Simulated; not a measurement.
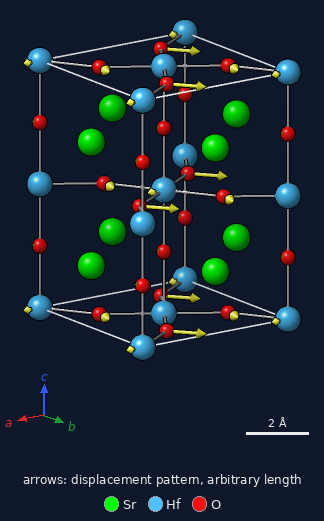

One vibrational mode of crystalline SrHfO$_{3}$ at the zone centre. Displacements are drawn as yellow arrows; their common scale and sign are arbitrary. The picture is a ball-and-stick view of the conventional cell (2 times the calculation's cell), seen from a free direction. Lengths and directions refer to the drawn axes. Only the shorter bonds are drawn.

Theory: DFT PBE, scalar-relativistic, plane waves, PAW.

The input:
```yaml
crystal:
  lattice:
    - [-2.8941738521, 2.8941738521, 4.1749544425]
    - [2.8941738521, -2.8941738521, 4.1749544425]
    - [2.8941738521, 2.8941738521, -4.1749544425]
  atoms:
    - { symbol: Sr, position: [0.25, 0.75, 0.5] }
    - { symbol: Sr, position: [0.75, 0.25, 0.5] }
    - { symbol: Hf, position: [0.5, 0.5, 0.0] }
    - { symbol: Hf, position: [0.0, 0.0, 0.0] }
    - { symbol: O, position: [0.6952527826, 0.1952527826, 0.8905055652] }
    - { symbol: O, position: [0.1952527826, 0.3047472174, 0.5] }
    - { symbol: O, position: [0.8047472174, 0.6952527826, 0.5] }
    - { symbol: O, position: [0.3047472174, 0.8047472174, 0.1094944348] }
    - { symbol: O, position: [0.75, 0.75, 0.0] }
    - { symbol: O, position: [0.25, 0.25, 0.0] }
basis:
  ecutwfc: 420
kpoints:
  mp_grid: { grid: [6, 6, 6] }
hamiltonian:
  xc: pbe
scf:
  occupations: { method: gaussian, width: 0.05 }
output:
  eigenvalues: true
phonons:
  method: fd
  supercell: [1, 1, 1]
  amplitude: 0.02
  eigenvectors: true
  dielectric: false
```

Run as
```bash
dft run input.yaml --threads 2 --pin off --max-ram 5120MiB --backend cpu --events-out ev --progress --plain --runs-dir out
```

Frequencies are those without the non-analytic (LO–TO) term.

> Describe the mode and give its frequency.

This is the E_u mode (doubly degenerate; one member of the set is drawn) at 247 cm⁻¹, optical level 12 of 19, counted from below (1 lower level is imaginary, so the structure is unstable), infrared-active by symmetry. The Sr atoms hardly move; the kinetic energy is shared as O 57 %, Hf 43 %.

The PBE phonon run behind this took 4.6 min of wall time on 2 threads of Arm Neoverse V1, with a peak memory of 0.99 GiB. The host was shared, so the time is rough. The program was a development build.
